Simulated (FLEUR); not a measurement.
System: MoTe$_{2}$, space group P6_3/mmc (No. 194), 6 atoms in the cell.

```cif
data_structure
_symmetry_space_group_name_H-M 'P 1'
_symmetry_Int_Tables_number 1
_cell_length_a 3.5182
_cell_length_b 3.5182
_cell_length_c 13.9736
_cell_angle_alpha 90.000
_cell_angle_beta 90.000
_cell_angle_gamma 120.000
_cell_volume 149.79
loop_
_atom_site_label
_atom_site_type_symbol
_atom_site_fract_x
_atom_site_fract_y
_atom_site_fract_z
_atom_site_occupancy
Te1 Te 0.66667 0.33333 0.37900 1
Te2 Te 0.33333 0.66667 0.87900 1
Te3 Te 0.66667 0.33333 0.12100 1
Te4 Te 0.33333 0.66667 0.62100 1
Mo1 Mo 0.66667 0.33333 0.75000 1
Mo2 Mo 0.33333 0.66667 0.25000 1
```

FLEUR MaX-R8.1 (later development tree); LDA, all-electron, no spin polarisation, no spin-orbit coupling, 9×9×2 k mesh, Fermi-Dirac smearing of 0.05 eV.

What does the calculation give for the electronic structure? The path is Γ–M–K–Γ|A–L–H–A|L–M|K–H.

The bands leave a gap. The gap along this path is 0.71 eV and indirect, from the valence-band top at Γ to the conduction-band bottom between K and Γ; the smallest direct gap is 1.03 eV, at K. At K the top valence band lies only 0.08 eV lower. The top valence level at Γ is a single band, not degenerate (spin aside). The top valence band spans 1.0 eV and the lowest conduction band 2.2 eV. The direct gaps are 1.19 eV at H, 1.03 eV at K and 1.57 eV at M.

Spin-orbit coupling is left out, which matters for Te and Mo. LDA, GGA and most meta-GGA functionals understate gaps.

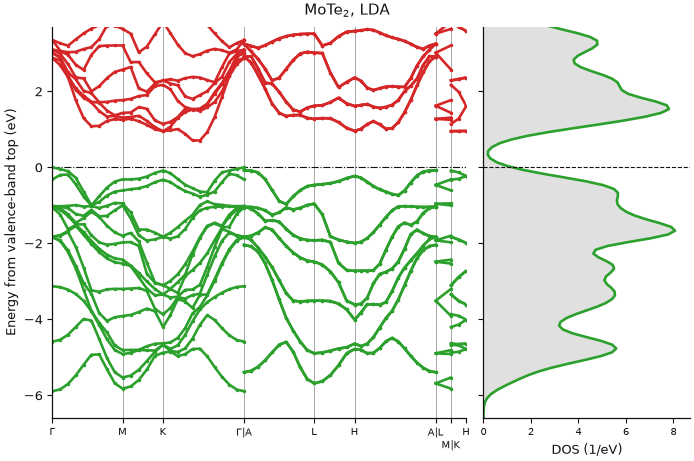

Band structure and density of states. Energies are counted from the top of the valence band. The DOS curve is built from the levels of the k mesh with Gaussians 0.55 eV wide, which also blur the band edges; ripples of that width can come from the mesh.

Timing: the LDA band structure behind this (6 atoms in its input) needed 4.6 min of wall time on 4 MPI ranks of Arm Neoverse V1. Launch command: `inpgen -f crystal.txt -profile fastHighL; mpirun -n 4 fleur_MPI -pe_per_kpt 1; mpirun -n 4 fleur_MPI -pe_per_kpt 1 (bands)`. The host was shared with other jobs.
